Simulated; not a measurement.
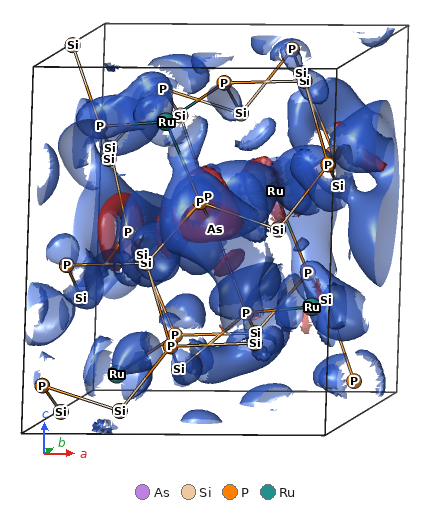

*As on a silicon site in Si4P4Ru (36-site supercell, charge +1 at the neutral defect's positions). Change of density from the neutral defect, for each electron removed, positive where density is lost: blue surfaces at +0.003 and red ones at −0.003 1/Å³, in the supercell (defect at the centre) seen slightly off an axis (the regions close to the nuclei are left out). Cores are masked to 0.8 Å (As), 0.8 Å (Si), 0.8 Å (P) and 0.9 Å (Ru).*

Host space group P1; k mesh 2×2×1, Gaussian smearing of 0.05 eV; spin-polarised; the charge is compensated by a uniform background, with no correction for the cell's size. The host cell comes from a database of computed structures, not from a measurement. Periodic copies of the defect are only 8.0 Å apart, so its states may overlap. The defect started at one place with small seeded moments; other sites and spin states weren't tried.

Method: DFT PBE, scalar-relativistic, plane waves, PAW.

The plotted fields are those of the smooth pseudo-waves, so they aren't physical inside the PAW spheres.

> Does the defect hold the charge?

The map is the change of the whole density, so it holds the host's screening as well as the carrier: about 10 % of it stands above the even share that like atoms far from the site hold, and about 25 % lies on the five atoms within 2.5 Å of the site, out of 36. The largest shares are on one P atom 2.4 Å from the site (under 10 %) and one P atom 2.4 Å from the site (under 10 %).
- Shares are sums over atomic cells sized by the Bader volumes.
- Neither charge state keeps a moment in this calculation; in the one with an odd electron count both spins share partly filled bands, which isn't shown to be the ground state.
- The neutral cell has no gap at its Fermi level: its highest electrons sit in a partly filled band, so moments needn't be whole; PBE's narrow gaps, its spreading of carriers and the small cell can add to this.

Timing: 4 timed runs behind this (inputs of 36 atoms) took 5.2 s to 2.3 min of wall time each, on 4 threads of Arm Neoverse V2. Launch command: `dft run input.yaml --threads 4 --pin off --max-ram 10240MiB --backend cpu --events-out ev --progress --plain --runs-dir out`. The machines were shared, and the program was a development build.
